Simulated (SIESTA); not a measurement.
## Energy of BN along an even scaling of the cell

System: BN (P1, 2 atoms in the cell).
Method: Kohn-Sham DFT of a periodic cell, LDA, PseudoDojo 0.4 standard, converted to PSML, no spin polarisation (SIESTA 5.4.2).

The 7 runs differ only in the geometry, by an even scaling of the cell at fixed fractional positions. The structure derives from a Materials Project entry.

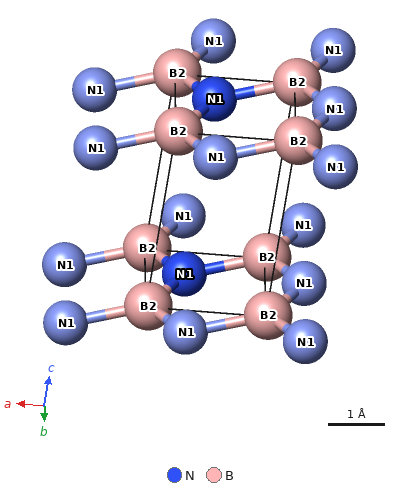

Figure 1. The structure of run 4 (ball-and-stick view of the cell of the calculation, seen at an oblique angle; neighbours outside the cell are drawn fainter; atoms are numbered from 1 in the order of the input). An atom can appear more than once, as a periodic image.

### Input of run 4
```
SystemName                      BN
SystemLabel                     BN
NumberOfSpecies                 2
NumberOfAtoms                   2
%block ChemicalSpeciesLabel
  1   7 N
  2   5 B
%endblock ChemicalSpeciesLabel

LatticeConstant                 1.0 Ang
%block LatticeVectors
     2.5080409239     0.0000000000     0.0000000000
    -1.2467107647     2.1762310413     0.0000000000
    -0.6306650796    -1.0881155206     3.0225400000
%endblock LatticeVectors
AtomicCoordinatesFormat         Fractional
%block AtomicCoordinatesAndAtomicSpecies
     0.6685060000     0.3323850000     0.9849990000  1  N
     0.9796430000     0.9834990000     0.0018060000  2  B
%endblock AtomicCoordinatesAndAtomicSpecies

%block kgrid.MonkhorstPack
   13   0   0  0.0
    0  13   0  0.0
    0   0   9  0.0
%endblock kgrid.MonkhorstPack
XC.Functional                   LDA
XC.Authors                      PW92
PAO.BasisSize                   DZP
PAO.EnergyShift                 0.003 Ry
Mesh.Cutoff                     800 Ry
OccupationFunction              FD
ElectronicTemperature           0.05 eV
MaxSCFIterations                120
SCF.MustConverge                false
SCF.Mixer.Method                Pulay
SCF.Mixer.Weight                0.25
SCF.Mixer.History               8
SCF.DM.Tolerance                5.0e-05
SCF.H.Tolerance                 1.0e-03 eV
WriteForces                     true
Charge.Mulliken                 end
```

Command:
```bash
siesta < BN.fdf > BN.out 2>&1
```

Lattice vectors (Å) and fractional positions of run 4:
```
   2.508041    0.000000    0.000000
  -1.246711    2.176231    0.000000
  -0.630665   -1.088116    3.022540
N   0.668506  0.332385  0.984999
B   0.979643  0.983499  0.001806
```

Run 2 differs from it as follows:
```diff
-     2.5080409239     0.0000000000     0.0000000000
-    -1.2467107647     2.1762310413     0.0000000000
-    -0.6306650796    -1.0881155206     3.0225400000
+     2.4741443238     0.0000000000     0.0000000000
+    -1.2298612564     2.1468189082     0.0000000000
+    -0.6221415337    -1.0734094541     2.9816898573
```

### Results, with one run withheld

```tsv
run	volume per atom (Å³)	free energy per atom, from the lowest run given (meV)	pressure (GPa)	gap on the mesh (eV)
1	7.754	28.48	19.18	2.61
2	7.919	?	?	?
3	8.084	3.07	5.92	2.63
4	8.249	0.00	0.14	2.64
5	8.414	2.61	−5.12	2.65
6	8.579	10.40	−9.92	2.66
7	8.744	22.91	−14.30	2.66
```

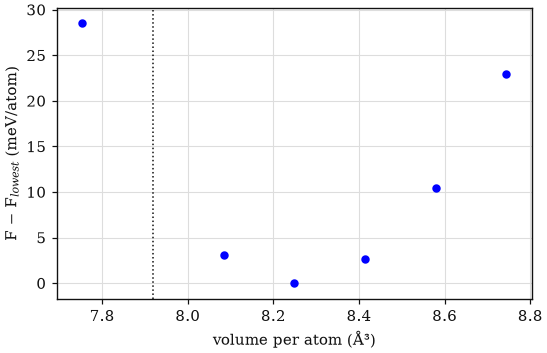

Figure 2. Free energy per atom of the runs given; the dotted line marks run 2.

What should run 2 give?

A cubic polynomial in V^(−2/3) (the Birch–Murnaghan form), fitted to the 6 runs given, misses them by under 0.01 meV per atom. With x = V^(−2/3) − 0.24407 Å⁻², it reads F = 0.16642 − 421.01 x + 2.6617e+05 x² − 2.1677e+05 x³ (meV per atom). At run 2 it gives 12.36 meV per atom, and the run itself gives 12.36. The slope of the fit gives a pressure −dF/dV of 12.23 GPa there, and the run prints 12.24 GPa. The fit has its minimum at 8.253 Å³ per atom, where V d²F/dV² gives 275 GPa. Cell shape and fractional positions are held, so this is the stiffness under even scaling; the relaxed bulk modulus wasn't computed and can be far lower in a crystal of layers, chains or molecules like this one. The gap on the mesh goes, without turning, from 2.61 eV in run 1 to 2.66 eV in run 7; run 2 has 2.62 eV. These are gaps of this functional on this mesh, which can miss the band edges; they aren't the measured gap.

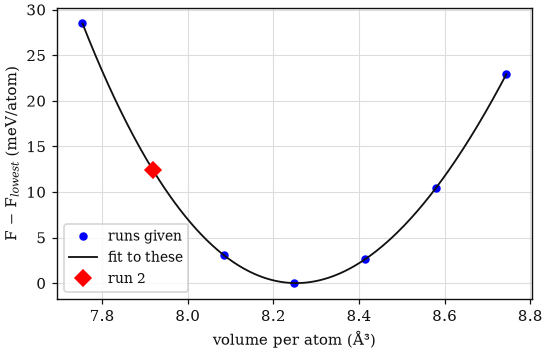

Figure 3. The fit and the withheld run.

### Some lines of the output (run 2)
```
[...]
outcell: Cell volume (Ang**3)        :     15.8374
stepf: Fermi-Dirac step function
siesta: Etot    =      -363.286669
siesta: FreeEng =      -363.286669
        iscf     Eharris(eV)        E_KS(eV)     FreeEng(eV)     dDmax    Ef(eV) dHmax(eV)
siesta: E_KS(eV) =             -364.6950
siesta: E_KS - E_eggbox =      -364.6950
siesta: Etot    =      -364.694980
siesta: FreeEng =      -364.694980
siesta:         Fermi =      -6.490819
siesta: Cell volume =         15.837364 Ang**3
    Orbital volume contribution        =           1.360148 eV
```

Notes: Points of doubt noted for this run: mulliken charges of long orbitals. With a small basis of atomic orbitals these values can differ much from converged plane-wave results.

Run times: 7 timed runs behind this (LDA single point; inputs of 2 atoms) took 77 s to 2.1 min of wall time each (median 90 s), on one thread of Intel Xeon Platinum 8375C (Ice Lake). Launch command of the longest: `siesta BN.fdf > BN.out 2>&1`. The hosts were shared, so the times are rough.
